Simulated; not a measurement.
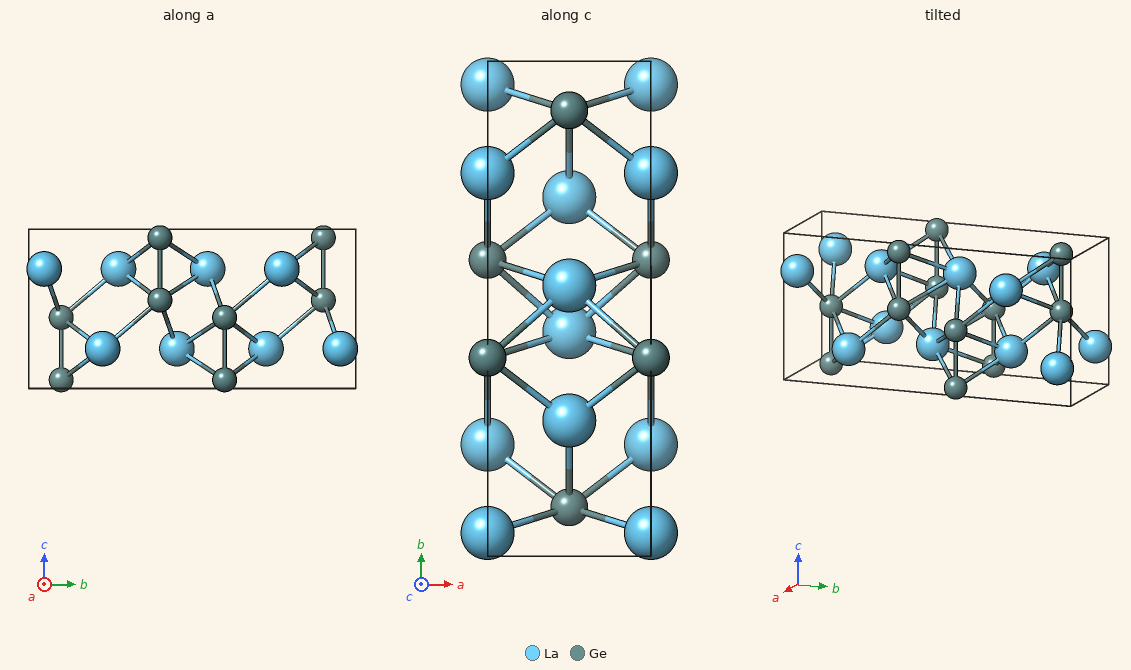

Ball-and-stick representation of a periodic structure, projected along the a axis, along the c axis and slightly off an axis. Atoms at the boundary of the conventional unit cell (the box) are drawn once for each face, edge or corner they touch.

Lattice: a = 4.59 Å, b = 13.90 Å, c = 6.78 Å, α = 90.00°, β = 90.00°, γ = 90.00°.

The composition is LaGe.

What are the crystal system and the lattice centring?

Answer. Base-centred orthorhombic.

Space group?

Answer. Cmcm (No. 63), with La on 4c, La on 4c and Ge on 8f.

Is the bonded network molecular, chain-like, layered or three-dimensional?

Answer. The bonds build a three-dimensional framework.

The structure was taken from a structure as deposited in the Crystallography Open Database. The geometry is the end of a relaxation with DFT PBE, scalar-relativistic, plane waves, PAW.

Run time: the PBE cell relaxation behind this (8 atoms in its input) took 62 s on 4 threads of Intel Xeon Platinum 8488C (Sapphire Rapids), with a peak memory of 1.2 GiB. The host was shared with other jobs. The program was a development build.
